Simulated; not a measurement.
**What a change does: geometry relaxation on CoSi2**

System: CoSi2 (3 atoms in the cell).
Method of run A: Kohn-Sham DFT of a periodic cell, revPBE, built-in PAW, spin-polarised.

The structure derives from an entry of the Crystallography Open Database. Text and figures count atoms from 1; the logs count them from 0 in places.

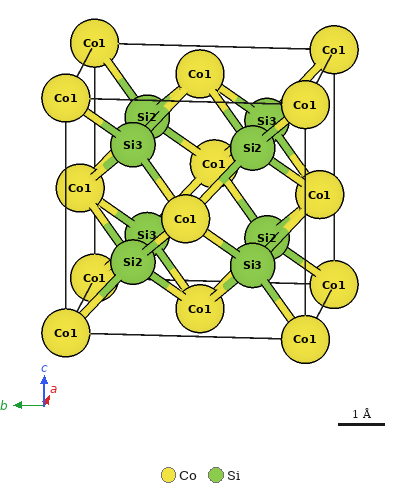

**Figure 1.** The starting structure (ball-and-stick view of the cell 4 times as large as that of the calculation, set on its symmetry axes, seen at an oblique angle; atoms are numbered from 1 in the order of the input). An atom can appear more than once, as a periodic image.

### The input, run A
```yaml
crystal:
  lattice:
    - [0.0, 2.678, 2.678]
    - [2.678, 0.0, 2.678]
    - [2.678, 2.678, 0.0]
  atoms:
    - { symbol: Co, position: [0.0, 0.0, 0.0], spin: 2.0 }
    - { symbol: Si, position: [0.75, 0.75, 0.75] }
    - { symbol: Si, position: [0.25, 0.25, 0.25] }
hamiltonian:
  xc: revpbe
  pseudopotentials: { kind: paw }
magnetization:
  spin_polarized: true
kpoints:
  mp_grid: { grid: [9, 9, 9] }
scf:
  occupations: { method: fermi_dirac, width: 0.05 }
output:
  forces: true
  stress: true
relax:
  f_tol: 0.01
  max_steps: 40
  cell: { stress_tol: 0.05 }
```

Launched with:
```bash
dft run input.yaml --threads 2 --pin off --max-ram 5632MiB --backend cpu --events-out ev --progress --plain --runs-dir out
```

Hardware: 2 threads of Intel Xeon (Sapphire Rapids), 16 GiB of memory available, shared host.

### Output, shortened to warnings, some set-up lines, iterations and results (run A)
```
WARN: the starting moments were not kept: the SCF closed with an absolute magnetisation of 1.3e-6 μB, where they sum to 2 μB in size (1 site). That is at most 0.1 of that sum. Measured as dr2_m measures the in/out step, that magnetisation stands 9.6e-13 eV from none, at or under the dr2_threshold of 1.0e-7 eV: it is no larger than a step whose dr2_m would equal this threshold. The system may hold …
Basis set: ecut = 420 eV, 749 PW (Γ), exchange–correlation on 54×54×54 points (8 copies of the dense FFT grid, shifted against one another)
Symmetry: 48 space group operations
k-points: 35 of 729
Initial density: superposition of atomic densities (chi_scale 0.1, normalization cell)
[...]
SCF iter   1: F=—  HF=-6404.599745 eV  |F-HF|=—  |Δ(HF+E_count)|=         —  Δρ=9.17e-2 (↑9.17e-2 ↓3.84e-2)  dr2=1.50e0  dr2_m=1.16e0  M=0.757 μB ∫|m|=1.429 μB  β_m=0.30  …
SCF iter   2: F=—  HF=-6404.442773 eV  |F-HF|=—  |Δ(HF+E_count)|=   1.57e-1  Δρ=6.31e-2 (↑4.52e-2 ↓6.31e-2)  dr2=8.83e-1  dr2_m=9.06e-1  M=0.686 μB ∫|m|=1.224 μB  β_m=0.51  …
SCF iter   3: F=—  HF=-6405.848515 eV  |F-HF|=—  |Δ(HF+E_count)|=    1.41e0  Δρ=5.82e-2 (↑3.57e-2 ↓5.82e-2)  dr2=7.77e-1  dr2_m=7.08e-1  M=0.510 μB ∫|m|=0.931 μB  β_m=0.23  …
SCF iter   4: F=—  HF=-6406.699139 eV  |F-HF|=—  |Δ(HF+E_count)|=   8.51e-1  Δρ=3.54e-2 (↑3.54e-2 ↓3.31e-2)  dr2=2.25e-1  dr2_m=3.77e-1  M=0.316 μB ∫|m|=0.626 μB  β_m=0.55  …
SCF iter   5: F=—  HF=-6406.815234 eV  |F-HF|=—  |Δ(HF+E_count)|=         —  Δρ=2.19e-2 (↑2.19e-2 ↓2.04e-2)  dr2=4.45e-1  dr2_m=1.06e-3  M=-0.004 μB ∫|m|=0.024 μB  β_m=0.62  …
[... 37 lines ...]
SCF iter   7: F=—  HF=-6406.997054 eV  |F-HF|=—  |Δ(HF+E_count)|=   1.99e-6  Δρ=2.46e-7 (↑2.45e-7 ↓2.46e-7)  dr2=7.36e-11  dr2_m=6.38e-17  M=-0.000 μB ∫|m|=0.000 μB  β_m=0.92 …
SCF iter   8: F=—  HF=-6406.997054 eV  |F-HF|=—  |Δ(HF+E_count)|=  3.10e-10  Δρ=7.54e-8 (↑7.54e-8 ↓7.51e-8)  dr2=6.85e-12  dr2_m=2.05e-17  M=-0.000 μB ∫|m|=0.000 μB  β_m=0.94 …
SCF iter   9: F=-6406.997054 eV  HF=-6406.997054 eV  |F-HF|=1.46e-11  |Δ(HF+E_count)|=  1.00e-11  Δρ=1.02e-7 (↑1.02e-7 ↓1.02e-7)  dr2=1.32e-11  dr2_m=3.09e-18  M=-0.000 μB …
SCF 4 converged in 9 iterations: F = -6406.997054 eV  dr2 = 1.32e-11
relax step   4: F+E_penalty+E_count = -6406.99705435 eV  Δ(F+E_penalty+E_count) = -2.480e-4 eV  max|allowed force component| = 4.626e-17 eV/Å  Δτ_max = 0.0000 Å  P = +0.036 …
basis re-selected at this cell: Δ(F+E_penalty+E_count) = -2.480e-4 eV, ΔP = +0.010 GPa vs the last step (what re-selecting the basis moved, of the pressure what is left beyond the Pulay correction that the steps carried, after the strain that the cell walked since its last selection, with what the …
SCF converged after 9 iterations
Magnetization: -0.0000 μB (12.5000 up, 12.5000 down)
Absolute magnetization: 0.0000 μB (∫|ρ↑−ρ↓|, with the PAW one-centre terms)
Spin contamination: 0.0000 ħ² per cell (⟨S²⟩ above its minimum at these occupations)
Per-site moments (μB) at R_I (Å): [(-5.01420075062647e-10, 0.9613603177495652), (7.362307490713137e-11, 0.9613603177495652), (7.362303862878538e-11, 0.9613603177495652)]
Free energy (F): -6406.997054 eV
Harris-Foulkes:  -6406.997054 eV  (|F-HF|=1.46e-11)
Internal energy: -6406.986864 eV  (E = F + TS)
E sigma→0 (E₀):  -6406.991959 eV
Entropy (-TS):   -0.010191 eV (-3.397 meV/atom)
Fermi energy:    12.696581 eV
--- Per-component energies (eV) ---
  E_band       = -287.600941
  E_kinetic    = 546.142430
  E_local      = -4111.331443  (includes V_loc(G=0)·N_el)
  E_nonlocal   = 499.481021
  E_hartree    = 1788.618225
  E_xc         = -273.813971
  E_vxc        = -304.407566  (∫ρ·V_xc dr)
  E_paw        = -2548.821554  (= ΣΔE_a)
  E_vpaw       = -494.721713  (= ΣTr[D̂ρ^β])
  E_aug_tail   = 0.000187  (compensation charges beyond the density's cutoff)
  E_ewald      = -2307.190874
  E_core_change = -0.070885  (= ΣΔE_core)
  E_smearing   = -0.010191  (= −TS)
  E_closure    = 0.000000  (closes the sum)
  Σ components = -6406.997054   (vs F -6406.997054, Δ=0.00e0)
--- Forces (eV/Å), atoms counted from 1 ---
  atom   1  Co    -0.00000000     0.00000000     0.00000000
  atom   2  Si    -0.00000000    -0.00000000     0.00000000
  atom   3  Si     0.00000000     0.00000000    -0.00000000
  max |Σ_I F_I| component: 2.78e-17 eV/Å
--- Stress (GPa, compression-positive) ---
        0.035707      -0.000000      -0.000000
       -0.000000       0.035707      -0.000000
       -0.000000      -0.000000       0.035707
  P = ⅓ Tr σ = 0.0357 GPa (0.357 kbar)
--- Relaxed structure (3 steps of the walk, 3 accepted, 1 SCFs on fresh bases) ---
  F+E_penalty+E_count = -6406.99705435 eV   max|allowed force component| = 4.626e-17 eV/Å   (the final SCF, on the basis selected at the relaxed cell)
[...]
```

Run B used a changed input.

### The two runs side by side

| quantity | run A | run B |
| --- | --- | --- |
| outcome | converged | converged |
| free energy per atom (eV) | −2135.6657 | −2136.6988 |
| energy per atom, smearing taken to zero (eV) | −2135.6640 | −2136.6971 |
| net moment of the cell (μB) | 0.00 | 0.00 |
| absolute moment of the cell (μB) | 0.00 | 0.00 |
| pressure (GPa) | 0.04 | 0.00 |
| volume per atom (Å³) | 12.99 | 13.05 |
| largest force (eV/Å) | 0.000 | 0.000 |
| SCF iterations | 39 | 56 |
| irreducible k-points | 35 | 35 |
| wall time (shared host) | 7.7 s | 10 s |

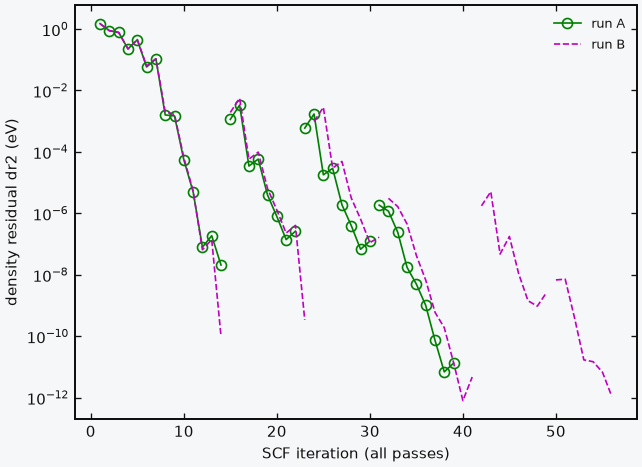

**Figure 2.** Convergence of the two runs: density residual dr2 against the SCF iteration. A break in a curve parts two SCF passes. Run A takes 39 iterations in all, and run B takes 56.

What was changed in the input?

The change (lines with − go, lines with + come):
```diff
-  xc: revpbe
+  xc: rpbe
```

The total energies belong to different methods, so their difference says nothing on which is more stable or more accurate. The volume per atom goes from 12.99 to 13.05 Å³. The functional changes from revPBE to RPBE. The SCF takes 56 iterations over all geometry steps against 39.

### Output, shortened to warnings, some set-up lines, iterations and results (run B)
```
WARN: the starting moments were not kept: the SCF closed with an absolute magnetisation of 7.9e-7 μB, where they sum to 2 μB in size (1 site). That is at most 0.1 of that sum. Measured as dr2_m measures the in/out step, that magnetisation stands 1.1e-12 eV from none, at or under the dr2_threshold of 1.0e-7 eV: it is no larger than a step whose dr2_m would equal this threshold. The system may hold …
Basis set: ecut = 420 eV, 749 PW (Γ), exchange–correlation on 54×54×54 points (8 copies of the dense FFT grid, shifted against one another)
Symmetry: 48 space group operations
k-points: 35 of 729
Initial density: superposition of atomic densities (chi_scale 0.1, normalization cell)
[...]
SCF iter   1: F=—  HF=-6407.688330 eV  |F-HF|=—  |Δ(HF+E_count)|=         —  Δρ=9.12e-2 (↑9.12e-2 ↓3.86e-2)  dr2=1.48e0  dr2_m=1.16e0  M=0.757 μB ∫|m|=1.432 μB  β_m=0.30  …
SCF iter   2: F=—  HF=-6407.544099 eV  |F-HF|=—  |Δ(HF+E_count)|=   1.44e-1  Δρ=6.29e-2 (↑4.52e-2 ↓6.29e-2)  dr2=8.81e-1  dr2_m=9.01e-1  M=0.686 μB ∫|m|=1.227 μB  β_m=0.52  …
SCF iter   3: F=—  HF=-6408.955046 eV  |F-HF|=—  |Δ(HF+E_count)|=    1.41e0  Δρ=5.80e-2 (↑3.56e-2 ↓5.80e-2)  dr2=7.71e-1  dr2_m=7.02e-1  M=0.510 μB ∫|m|=0.933 μB  β_m=0.23  …
SCF iter   4: F=—  HF=-6409.796307 eV  |F-HF|=—  |Δ(HF+E_count)|=   8.41e-1  Δρ=3.52e-2 (↑3.52e-2 ↓3.31e-2)  dr2=2.24e-1  dr2_m=3.75e-1  M=0.316 μB ∫|m|=0.628 μB  β_m=0.55  …
SCF iter   5: F=—  HF=-6409.909397 eV  |F-HF|=—  |Δ(HF+E_count)|=         —  Δρ=2.19e-2 (↑2.19e-2 ↓2.08e-2)  dr2=4.56e-1  dr2_m=1.01e-3  M=-0.004 μB ∫|m|=0.024 μB  β_m=0.63  …
[... 58 lines ...]
SCF iter   5: F=—  HF=-6410.096390 eV  |F-HF|=—  |Δ(HF+E_count)|=  1.63e-10  Δρ=8.75e-8 (↑8.57e-8 ↓8.75e-8)  dr2=1.47e-11  dr2_m=3.17e-16  M=0.000 μB ∫|m|=0.000 μB  β_m=0.73  …
SCF iter   6: F=—  HF=-6410.096390 eV  |F-HF|=—  |Δ(HF+E_count)|=  9.91e-11  Δρ=6.83e-8 (↑6.80e-8 ↓6.83e-8)  dr2=6.76e-12  dr2_m=9.06e-18  M=0.000 μB ∫|m|=0.000 μB  β_m=0.87  …
SCF iter   7: F=-6410.096390 eV  HF=-6410.096390 eV  |F-HF|=3.64e-12  |Δ(HF+E_count)|=  2.09e-11  Δρ=3.00e-8 (↑2.99e-8 ↓3.00e-8)  dr2=1.10e-12  dr2_m=1.68e-18  M=-0.000 μB …
SCF 6 converged in 7 iterations: F = -6410.096390 eV  dr2 = 1.10e-12
relax step   6: F+E_penalty+E_count = -6410.09638970 eV  Δ(F+E_penalty+E_count) = -1.527e-5 eV  max|allowed force component| = 1.172e-16 eV/Å  Δτ_max = 0.0000 Å  P = +0.001 …
basis re-selected at this cell: Δ(F+E_penalty+E_count) = -1.527e-5 eV, ΔP = -0.000 GPa vs the last step (what re-selecting the basis moved, of the pressure what is left beyond the Pulay correction that the steps carried, after the strain that the cell walked since its last selection, with what the …
SCF converged after 7 iterations
Magnetization: -0.0000 μB (12.5000 up, 12.5000 down)
Absolute magnetization: 0.0000 μB (∫|ρ↑−ρ↓|, with the PAW one-centre terms)
Spin contamination: 0.0000 ħ² per cell (⟨S²⟩ above its minimum at these occupations)
Per-site moments (μB) at R_I (Å): [(-7.683066502568122e-10, 0.9628585233594763), (9.338938955851916e-11, 0.9628585233594763), (9.33893534616032e-11, 0.9628585233594763)]
Free energy (F): -6410.096390 eV
Harris-Foulkes:  -6410.096390 eV  (|F-HF|=3.64e-12)
Internal energy: -6410.086173 eV  (E = F + TS)
E sigma→0 (E₀):  -6410.091281 eV
Entropy (-TS):   -0.010217 eV (-3.406 meV/atom)
Fermi energy:    12.647861 eV
--- Per-component energies (eV) ---
  E_band       = -288.715190
  E_kinetic    = 545.693491
  E_local      = -4116.054109  (includes V_loc(G=0)·N_el)
  E_nonlocal   = 498.884244
  E_hartree    = 1790.599991
  E_xc         = -273.748034
  E_vxc        = -304.124429  (∫ρ·V_xc dr)
  E_paw        = -2551.766650  (= ΣΔE_a)
  E_vpaw       = -494.314527  (= ΣTr[D̂ρ^β])
  E_aug_tail   = 0.000071  (compensation charges beyond the density's cutoff)
  E_ewald      = -2303.600890
  E_core_change = -0.094286  (= ΣΔE_core)
  E_smearing   = -0.010217  (= −TS)
  E_closure    = 0.000000  (closes the sum)
  Σ components = -6410.096390   (vs F -6410.096390, Δ=0.00e0)
--- Forces (eV/Å), atoms counted from 1 ---
  atom   1  Co    -0.00000000     0.00000000     0.00000000
  atom   2  Si     0.00000000     0.00000000     0.00000000
  atom   3  Si    -0.00000000    -0.00000000    -0.00000000
  max |Σ_I F_I| component: 1.85e-17 eV/Å
--- Stress (GPa, compression-positive) ---
        0.000777      -0.000000      -0.000000
       -0.000000       0.000777      -0.000000
       -0.000000      -0.000000       0.000777
  P = ⅓ Tr σ = 0.0008 GPa (0.008 kbar)
--- Relaxed structure (4 steps of the walk, 4 accepted, 2 SCFs on fresh bases) ---
  F+E_penalty+E_count = -6410.09638970 eV   max|allowed force component| = 1.172e-16 eV/Å   (the final SCF, on the basis selected at the relaxed cell)
[...]
```

For both runs: Warnings: starting moments were lost or changed. Points of doubt noted for this run: forces on files of another functional.
